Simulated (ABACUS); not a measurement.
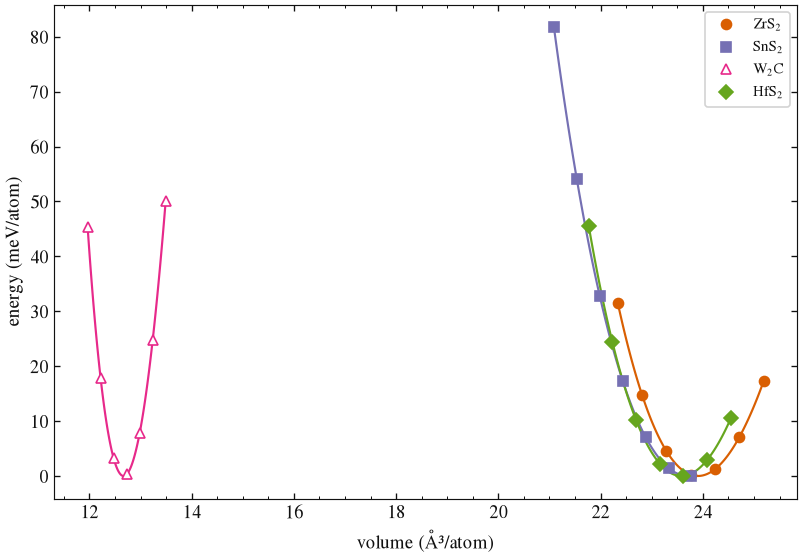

The figure shows the energy against volume, with one curve for each compound, for HfS₂, SnS₂, W₂C and ZrS₂ (all in space group P-3m1 (No. 164)).

Computed with ABACUS 3.10.1: DFT in plane waves or numerical atomic orbitals with pseudopotentials, no spin polarisation; energies at scaled volumes of the given cell, shape and fractions fixed, counted from the fit's minimum, third-order Birch-Murnaghan fit. Level: PBE.

occupations Fermi–Dirac; smearing width 0.05 eV; potentials PseudoDojo NC SR 0.4.1 PBE standard.

Settings that differ: ZrS2: density cutoff 3590 eV, wave cutoff 898 eV, k mesh 8×8×5; SnS2: density cutoff 3970 eV, wave cutoff 993 eV, k mesh 8×8×5; W2C: density cutoff 4460 eV, wave cutoff 1120 eV, k mesh 10×10×6; HfS2: density cutoff 3160 eV, wave cutoff 789 eV, k mesh 8×8×5.

Order the curves by fitted equilibrium volume, smallest first.

Answer. W₂C 12.669, HfS₂ 23.583, SnS₂ 23.718, ZrS₂ 23.904 Å³/atom.

Limits of the calculation: the fit and the printed pressures may not fully agree, or the minimum may lie near the end of the range (SnS2); the atomic fractions, and in a volume scan the shape, are frozen while scaling, which makes layered, chain and framework solids too stiff.

Time and hardware: 32 timed runs behind this (PBE equation of state; inputs of 3 atoms) took 11 s to 2.7 min of wall time each (median 18 s), on 4 MPI ranks of various Intel Xeon processors. Launch command: `OMP_NUM_THREADS=1 mpirun -np 4 abacus > log`. The hosts were shared with other jobs, which can slow a run.
